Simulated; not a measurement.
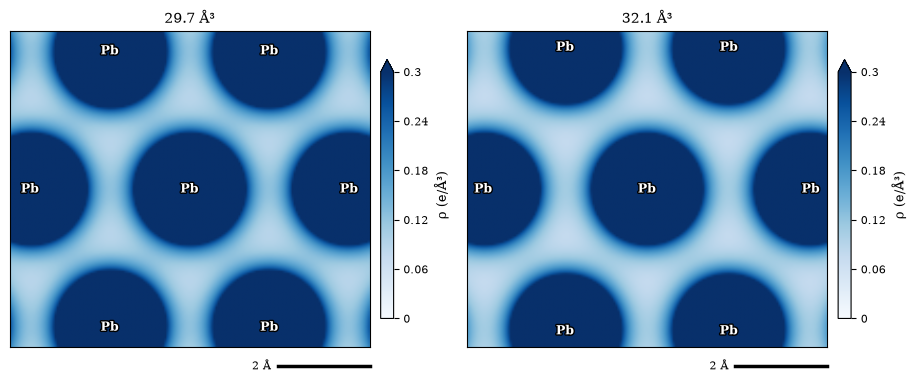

Pb. The valence pseudo-density of cells scaled evenly to different volumes (given per atom above each panel), on the (001) plane of each (indices in the axes of the cell below), at one length scale and on one colour scale.

All numbers below come from Kohn-Sham DFT of a periodic cell, rPW86-PBE with rVV10, built-in PAW.

The largest cell:

```yaml
crystal:
  lattice:
    - [0.00000, 2.52356, 2.52356]
    - [2.52356, 0.00000, 2.52356]
    - [2.52356, 2.52356, 0.00000]
  atoms:
    - { symbol: Pb, position: [0.00000, 0.00000, 0.00000] }
```

| volume (Å³/atom) | Pb–Pb contact in the plane (Å) | ρ at its midpoint (e/Å³) | pressure (GPa) | 
| --- | --- | --- | --- |
| 29.72 | 3.477 | 0.124 | 4.3 | 
| 30.32 | 3.500 | ? | ? | 
| 32.14 | 3.569 | 0.108 | 0.2 | 

**What values belong in the row with question marks?**

Over the known rows ln ρ falls by 1.50 per Å of Pb–Pb distance (the line through the two), which gives 0.120 e/Å³ at 3.500 Å; the calculation gives 0.119 e/Å³. For the pressure, a straight line in volume between the neighbouring rows gives 3.3 GPa; the calculation gives 3.1.

Run times: 3 timed runs behind this took 0.96 to 1 s of wall time each, on 2 threads of Arm Neoverse V2. Launch command: `dft run input.yaml --threads 2 --pin off --max-ram 5120MiB --backend cpu --events-out ev --progress --plain --runs-dir out`. The hosts were shared with other jobs. The program was a development build.
